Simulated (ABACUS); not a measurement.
## Band-structure run, with input and output: W

W (1 atom in the cell), computed with Kohn-Sham DFT of a periodic cell, SOGGA, SSSP 1.3 efficiency PBE, no spin polarisation (ABACUS 3.10.1).

The structure derives from an entry of the Crystallography Open Database. It belongs to a series of runs on one base structure; here: bands on the converged density.

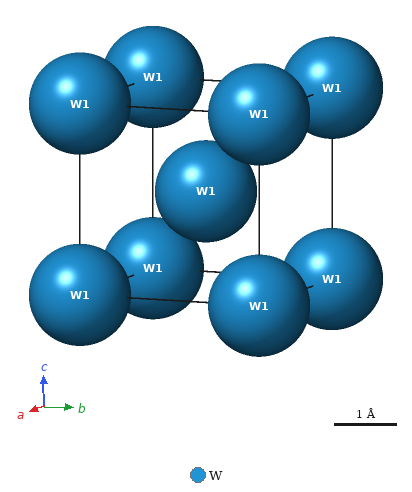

**Figure 1.** The input geometry (spheres-only view of the cell 2 times as large as that of the calculation, set on its symmetry axes, seen slightly off an axis; atoms are numbered from 1 in the order of the input).

## Results in brief

```tsv
quantity	value
outcome	converged
space group (tolerance 0.01 Å)	Im-3m (229)
electrons treated	14
Fermi energy of the self-consistent step	22.708 eV
hardware	4 threads of Intel Xeon (Granite Rapids), 16 GiB of memory available, shared host
wall time	2.2 s (CPU time 7 s)
peak memory	0.64 GiB
```

Spin–orbit coupling is left out, which matters for W.

## Input file
```
INPUT_PARAMETERS
suffix              W
calculation         nscf
basis_type          pw
pseudo_dir          ./
symmetry            -1
dft_functional      GGA_X_SOGGA+GGA_C_PBE
ecutwfc             55.0
pseudo_rcut         10
nspin               1
nbands              17
ks_solver           dav
smearing_method     fd
smearing_sigma      0.00367493
scf_thr             1e-08
scf_nmax            100
mixing_type         broyden
mixing_beta         0.7
ecutrho             440.0
init_chg            file
pw_diag_thr         1e-07
out_band            1
kpar                4
```

## File STRU
```
ATOMIC_SPECIES
W 183.8400 W_pbe_v1.2.uspp.F.UPF

LATTICE_CONSTANT
1.8897261246

LATTICE_VECTORS
2.7407019400 0.0000000000 0.0000000000
-0.9135673131 2.5839585694 0.0000000000
-0.9135673131 -1.2919792843 2.2377737637

ATOMIC_POSITIONS
Direct

W
0.0
1
0.0000000000 0.0000000000 0.0000000000 1 1 1
```

## File KPT
```
K_POINTS
8
Line
0.00000000 0.00000000 0.00000000 10 // G
0.50000000 -0.50000000 0.50000000 10 // H
0.00000000 0.00000000 0.50000000 10 // N
0.00000000 0.00000000 0.00000000 10 // G
0.25000000 0.25000000 0.25000000 10 // P
0.50000000 -0.50000000 0.50000000 1 // H
0.25000000 0.25000000 0.25000000 10 // P
0.00000000 0.00000000 0.50000000 1 // N
```

Launch command:
```bash
OMP_NUM_THREADS=1 mpirun -np 4 abacus > log
```

## The program's output
```
ABACUS v3.10.1

               Atomic-orbital Based Ab-initio Computation at UStc

 ------------------------------------------------------------------------------------

 READING GENERAL INFORMATION
                           global_out_dir = OUT.W/
                           global_in_card = INPUT
                               pseudo_dir = ./
                              orbital_dir =
                                    DSIZE = 4
                                    GSIZE = 1

 READING UNITCELL INFORMATION
                                    ntype = 1
                  lattice constant (Bohr) = 1.88973
              lattice constant (Angstrom) = 1

 READING ATOM TYPE 1
                               atom label = W
                      L=0, number of zeta = 1
                      L=1, number of zeta = 1
                      L=2, number of zeta = 1
             number of atom for this type = 1

                        TOTAL ATOM NUMBER = 1
DIRECT COORDINATES
    atom                   x                   y                   z     mag                  vx                  vy                  vz
taud_W1            0.0000000000        0.0000000000        0.0000000000  0.0000        0.0000000000        0.0000000000        0.0000000000

                          Volume (Bohr^3) = 106.945
                             Volume (A^3) = 15.8476

 Lattice vectors: (Cartesian coordinate: in unit of a_0)
              +2.7407                  +0                  +0
            -0.913567            +2.58396                  +0
            -0.913567            -1.29198            +2.23777
 Reciprocal vectors: (Cartesian coordinate: in unit of 2 pi/a_0)
             +0.36487           +0.129001           +0.223436
                   -0           +0.387003           +0.223436
                   +0                  -0           +0.446873
 The esolver type has been set to : ksdft_pw

                PAO radial cut off (Bohr) = 10

 Read in pseudopotential file is W_pbe_v1.2.uspp.F.UPF
                     pseudopotential type = US
          exchange-correlation functional = PBE
                 nonlocal core correction = 1
                        valence electrons = 14
                                     lmax = 3
                           number of zeta = 5
                     number of projectors = 8
                           L of projector = 0
                           L of projector = 0
                           L of projector = 0
                           L of projector = 1
                           L of projector = 1
                           L of projector = 2
                           L of projector = 2
                           L of projector = 3
 XC functional updated to : GGA_X_SOGGA+GGA_C_PBE
          exchange-correlation functional = GGA_X_SOGGA+GGA_C_PBE
     initial pseudo atomic orbital number = 13

 SETUP THE ELECTRONS NUMBER
             electron number of element W = 14
       total electron number of element W = 14
            AUTOSET number of electrons:  = 14
                           occupied bands = 7
                                   NBANDS = 17
                                   NLOCAL = 9

%%%%%%%%%%%%%%%%%%%%%%%%%%%%%%%%%%%%%%%%%%%%%%%%%%%%%%%%%%%%%%%%%%%%%%%%%%%%%%%%%%%%%%%%%%%%%%%%%%%%%%%%%%
 Warning: the number of valence electrons in pseudopotential > 6 for W: [Xe] 4f14 5d4 6s2
 Pseudopotentials with additional electrons can yield (more) accurate outcomes, but may be less efficient.
 If you're confident that your chosen pseudopotential is appropriate, you can safely ignore this warning.
%%%%%%%%%%%%%%%%%%%%%%%%%%%%%%%%%%%%%%%%%%%%%%%%%%%%%%%%%%%%%%%%%%%%%%%%%%%%%%%%%%%%%%%%%%%%%%%%%%%%%%%%%%

 SETUP THE PLANE WAVE BASIS
 energy cutoff for charge/potential (unit:Ry) = 220
            fft grid for charge/potential = [ 25, 25, 25 ]
                        fft grid division = [ 1, 1, 1 ]
        big fft grid for charge/potential = [ 36, 36, 36 ]
                                     nbxx = 46656
                                     nrxx = 15625

 SETUP PLANE WAVES FOR CHARGE/POTENTIAL
                    number of plane waves = 5895
                         number of sticks = 449

 PARALLEL PW FOR CHARGE/POTENTIAL
     PROC   COLUMNS(POT)             PW
        1            449           5895
 --------------- sum -------------------
        1            449           5895
                            number of |g| = 95
                                  max |g| = 19.7698
                                  min |g| = 0

 energy cutoff for dense charge/potential (unit:Ry) = 440
      fft grid for dense charge/potential = [ 36, 36, 36 ]
                                     nrxx = 46656

 SETUP PLANE WAVES FOR dense CHARGE/POTENTIAL
                    number of plane waves = 16727
                         number of sticks = 887

 PARALLEL PW FOR dense CHARGE/POTENTIAL
     PROC   COLUMNS(POT)             PW
        1            887          16727
 --------------- sum -------------------
        1            887          16727
                            number of |g| = 273
                                  max |g| = 39.7393
                                  min |g| = 0

----------- Double Check Mixing Parameters Begin ------------
mixing_type: broyden
mixing_beta: 0.7
mixing_gg0: 1
mixing_gg0_min: 0.1
mixing_ndim: 8
----------- Double Check Mixing Parameters End ------------

 SETUP K-POINTS
                                    nspin = 1
                                   nkstot = 62
K-POINTS DIRECT COORDINATES
 KPOINTS    DIRECT_X    DIRECT_Y    DIRECT_Z  WEIGHT
       1  0.00000000  0.00000000  0.00000000  1.0000
       2  0.05000000 -0.05000000  0.05000000  1.0000
       3  0.10000000 -0.10000000  0.10000000  1.0000
       4  0.15000000 -0.15000000  0.15000000  1.0000
       5  0.20000000 -0.20000000  0.20000000  1.0000
       6  0.25000000 -0.25000000  0.25000000  1.0000
       7  0.30000000 -0.30000000  0.30000000  1.0000
       8  0.35000000 -0.35000000  0.35000000  1.0000
       9  0.40000000 -0.40000000  0.40000000  1.0000
      10  0.45000000 -0.45000000  0.45000000  1.0000
      11  0.50000000 -0.50000000  0.50000000  1.0000
      12  0.45000000 -0.45000000  0.50000000  1.0000
      13  0.40000000 -0.40000000  0.50000000  1.0000
      14  0.35000000 -0.35000000  0.50000000  1.0000
      15  0.30000000 -0.30000000  0.50000000  1.0000
      16  0.25000000 -0.25000000  0.50000000  1.0000
      17  0.20000000 -0.20000000  0.50000000  1.0000
      18  0.15000000 -0.15000000  0.50000000  1.0000
      19  0.10000000 -0.10000000  0.50000000  1.0000
      20  0.05000000 -0.05000000  0.50000000  1.0000
      21  0.00000000  0.00000000  0.50000000  1.0000
      22  0.00000000  0.00000000  0.45000000  1.0000
      23  0.00000000  0.00000000  0.40000000  1.0000
      24  0.00000000  0.00000000  0.35000000  1.0000
      25  0.00000000  0.00000000  0.30000000  1.0000
      26  0.00000000  0.00000000  0.25000000  1.0000
      27  0.00000000  0.00000000  0.20000000  1.0000
      28  0.00000000  0.00000000  0.15000000  1.0000
      29  0.00000000  0.00000000  0.10000000  1.0000
      30  0.00000000  0.00000000  0.05000000  1.0000
[... 32 further k points ...]

           k-point number in this process = 16
       minimum distributed K point number = 15

[... K-POINTS CARTESIAN COORDINATES: 16 rows ...]

[... K-POINTS DIRECT COORDINATES: 16 rows ...]

 SETUP PLANE WAVES FOR WAVE FUNCTIONS
     energy cutoff for wavefunc (unit:Ry) = 55
              fft grid for wave functions = [ 25, 25, 25 ]
                    number of plane waves = 1061
                         number of sticks = 139

 PARALLEL PW FOR WAVE FUNCTIONS
     PROC   COLUMNS(POT)             PW
        1            139           1061
 --------------- sum -------------------
        1            139           1061

 SETUP NONLOCAL PSEUDOPOTENTIALS IN PLANE WAVE BASIS
 W non-local projectors:
 projector 1 L=0
 projector 2 L=0
 projector 3 L=0
 projector 4 L=1
 projector 5 L=1
 projector 6 L=2
 projector 7 L=2
 projector 8 L=3
      TOTAL NUMBER OF NONLOCAL PROJECTORS = 26

 Init Non-Local PseudoPotential table :
 Init Non-Local-Pseudopotential done.

                                     npwx = 746

 Make real space PAO into reciprocal space.
       max mesh points in Pseudopotential = 745
     dq(describe PAO in reciprocal space) = 0.01
                                    max q = 894

 number of pseudo atomic orbitals for W is 5
WARNING: norm of atomic wavefunction # 3 of atomic type W is 0.999989, renormalized
WARNING: norm of atomic wavefunction # 4 of atomic type W is 0.999937, renormalized
WARNING: norm of atomic wavefunction # 5 of atomic type W is 0.99307, renormalized

 -------------------------------------------
 NONSELF-CONSISTENT
 -------------------------------------------
                                 init_chg = file
 try to read charge from file
 Read in the charge density: OUT.W//W-CHARGE-DENSITY.restart

 PW ALGORITHM --------------- ION=   1  ELEC=   1--------------------------------
 k(1/62) Iter steps (avg)=11 threshold=1e-07
 k(2/62) Iter steps (avg)=11 threshold=1e-07
 k(3/62) Iter steps (avg)=10 threshold=1e-07
 k(4/62) Iter steps (avg)=12 threshold=1e-07
 k(5/62) Iter steps (avg)=15 threshold=1e-07
 k(6/62) Iter steps (avg)=11 threshold=1e-07
 k(7/62) Iter steps (avg)=11 threshold=1e-07
 k(8/62) Iter steps (avg)=10 threshold=1e-07
 k(9/62) Iter steps (avg)=11 threshold=1e-07
 k(10/62) Iter steps (avg)=12 threshold=1e-07
 k(11/62) Iter steps (avg)=11 threshold=1e-07
 k(12/62) Iter steps (avg)=16 threshold=1e-07
 k(13/62) Iter steps (avg)=13 threshold=1e-07
 k(14/62) Iter steps (avg)=12 threshold=1e-07
 k(15/62) Iter steps (avg)=11 threshold=1e-07
 k(16/62) Iter steps (avg)=11 threshold=1e-07
[... levels at 16 k points of this process ...]

 Density error is 0.00000000000
                          Error Threshold = 1.00000000000e-07
----------------------------------------------------------
     Energy           Rydberg                 eV
----------------------------------------------------------
 E_KohnSham     -158.6794769799      -2158.9450425864
 E_KS(sigma->0) -158.6792685315      -2158.9422065008
 E_Harris       -158.6794769799      -2158.9450425864
 E_band         -6.0467094533        -82.2697027153
 E_one_elec     -14.2012701316       -193.2181926269
 E_Hartree      15.5369633263        211.3912308545
 E_xc           -40.7434556128       -554.3431525444
 E_Ewald        -119.2712976650      -1622.7692560983
 E_entropy(-TS) -0.0004168967        -0.0056721713
 E_descf        0.0000000000         0.0000000000
 E_exx          0.0000000000         0.0000000000
 E_Fermi        1.6764039449         22.8086458003
----------------------------------------------------------

 charge density convergence is achieved
 final etot is -2158.9450426 eV
 EFERMI = 22.808645800 eV

 STATE ENERGY(eV) AND OCCUPATIONS    NSPIN == 1
 1/16 kpoint (Cartesian) = 0.0000 0.0000 0.0000 (683 pws)
       1       -51.4613      0.0322581
       2       -15.0793      0.0322581
       3       -15.0793      0.0322581
       4       -15.0793      0.0322581
       5        12.8488      0.0322581
       6        21.3310      0.0322581
       7        21.3310      0.0322581
       8        21.3310      0.0322581
       9        24.8057    1.45427e-19
      10        24.8057    1.45427e-19
      11        36.9959        0.00000
      12        36.9959        0.00000
      13        36.9959        0.00000
      14        49.3579        0.00000
      15        49.3579        0.00000
      16        51.9382        0.00000
      17        51.9382        0.00000

 2/16 kpoint (Cartesian) = 0.018244 -0.012900 0.022344 (719 pws)
       1       -51.4548      0.0322581
       2       -15.1268      0.0322581
       3       -15.1009      0.0322581
       4       -15.1009      0.0322581
       5        13.0921      0.0322581
       6        21.3062      0.0322581
       7        21.3062      0.0322581
       8        21.4436      0.0322581
       9        24.4294    2.69564e-16
      10        24.9357    1.07972e-20
      11        37.4051        0.00000
      12        37.4051        0.00000
      13        37.4072        0.00000
      14        46.5369        0.00000
      15        49.6903        0.00000
      16        51.7297        0.00000
      17        51.7297        0.00000

 3/16 kpoint (Cartesian) = 0.036487 -0.025800 0.044687 (723 pws)
       1       -51.4359      0.0322581
       2       -15.2562      0.0322581
       3       -15.1637      0.0322581
       4       -15.1637      0.0322581
       5        13.7905      0.0322581
       6        21.2721      0.0322581
       7        21.2721      0.0322581
       8        21.7777      0.0322581
       9        23.4663    6.26073e-08
      10        25.2913    8.80134e-24
      11        38.4516        0.00000
      12        38.5731        0.00000
      13        38.5731        0.00000
      14        42.8292        0.00000
      15        50.7056        0.00000
      16        50.9252        0.00000
      17        50.9252        0.00000

 4/16 kpoint (Cartesian) = 0.054731 -0.038700 0.067031 (723 pws)
       1       -51.4071      0.0322581
       2       -15.4344      0.0322581
       3       -15.2623      0.0322581
       4       -15.2623      0.0322581
       5        14.8499      0.0322581
       6        21.3215      0.0322581
       7        21.3215      0.0322581
       8        22.2211      0.0322578
       9        22.3220      0.0322562
      10        25.7482    9.45710e-28
      11        39.6601        0.00000
      12        39.7740        0.00000
      13        40.3178        0.00000
      14        40.3178        0.00000
      15        49.3039        0.00000
      16        49.3039        0.00000
      17        52.4356        0.00000

 5/16 kpoint (Cartesian) = 0.072974 -0.051600 0.089375 (727 pws)
       1       -51.3720      0.0322581
       2       -15.6210      0.0322581
       3       -15.3877      0.0322581
       4       -15.3877      0.0322581
       5        16.1066      0.0322581
       6        20.9243      0.0322581
       7        21.5507      0.0322581
       8        21.5507      0.0322581
       9        23.0556    0.000229464
      10        26.0627    1.75526e-30
      11        37.5570        0.00000
      12        41.1151        0.00000
      13        42.1198        0.00000
      14        42.1198        0.00000
      15        47.4396        0.00000
      16        47.4396        0.00000
      17        54.8736        0.00000

 6/16 kpoint (Cartesian) = 0.091218 -0.064501 0.11172 (731 pws)
       1       -51.3345      0.0322581
       2       -15.7816      0.0322581
       3       -15.5280      0.0322581
       4       -15.5280      0.0322581
       5        17.2885      0.0322581
       6        19.7106      0.0322581
       7        22.0303      0.0322581
       8        22.0303      0.0322581
       9        23.9447    4.37390e-12
      10        26.0557    2.01862e-30
      11        36.9505        0.00000
      12        41.9606        0.00000
      13        41.9606        0.00000
      14        42.3559        0.00000
      15        47.6445        0.00000
      16        47.6445        0.00000
      17        53.3061        0.00000

[... levels at 10 further k points ...]

 --------------------------------------------
 !FINAL_ETOT_IS -2158.945042586416 eV
 --------------------------------------------

 Output bands in file: OUT.W/BANDS_1.dat
```

## Standard output
```
ABACUS v3.10.1

               Atomic-orbital Based Ab-initio Computation at UStc

 dft_functional readin is: GGA_X_SOGGA+GGA_C_PBE
 dft_functional in pseudopot file is: PBE
 Please make sure this is what you need

%%%%%%%%%%%%%%%%%%%%%%%%%%%%%%%%%%%%%%%%%%%%%%%%%%%%%%%%%%%%%%%%%%%%%%%%%%%%%%%%%%%%%%%%%%%%%%%%%%%%%%%%%
 Warning: the number of valence electrons in pseudopotential > 6 for W: [Xe] 4f14 5d4 6s2
 Pseudopotentials with additional electrons can yield (more) accurate outcomes, but may be less efficient.
 If you're confident that your chosen pseudopotential is appropriate, you can safely ignore this warning.
%%%%%%%%%%%%%%%%%%%%%%%%%%%%%%%%%%%%%%%%%%%%%%%%%%%%%%%%%%%%%%%%%%%%%%%%%%%%%%%%%%%%%%%%%%%%%%%%%%%%%%%%%

 UNIFORM GRID DIM        : 25 * 25 * 25
 UNIFORM GRID DIM(BIG)   : 36 * 36 * 36
 UNIFORM GRID DIM(DENSE) : 36 * 36 * 36
func,idGGA_X_SOGGA 150
func,idGGA_C_PBE 130
 ---------------------------------------------------------
 ---------------------------------------------------------
 SPIN    KPOINTS         PROCESSORS  THREADS
 1       62              4           4
 ---------------------------------------------------------
 Use plane wave basis
 ---------------------------------------------------------
 ELEMENT NATOM       XC
 W       1
 ---------------------------------------------------------
 Initial plane wave basis and FFT box
 ---------------------------------------------------------
 -------------------------------------------
 NONSELF-CONSISTENT :
 -------------------------------------------
 START CHARGE      : file
 ITER       ETOT/eV          EDIFF/eV         DRHO     TIME/s
 DA1     -2.15894504e+03   0.00000000e+00   0.0000e+00   0.43
```
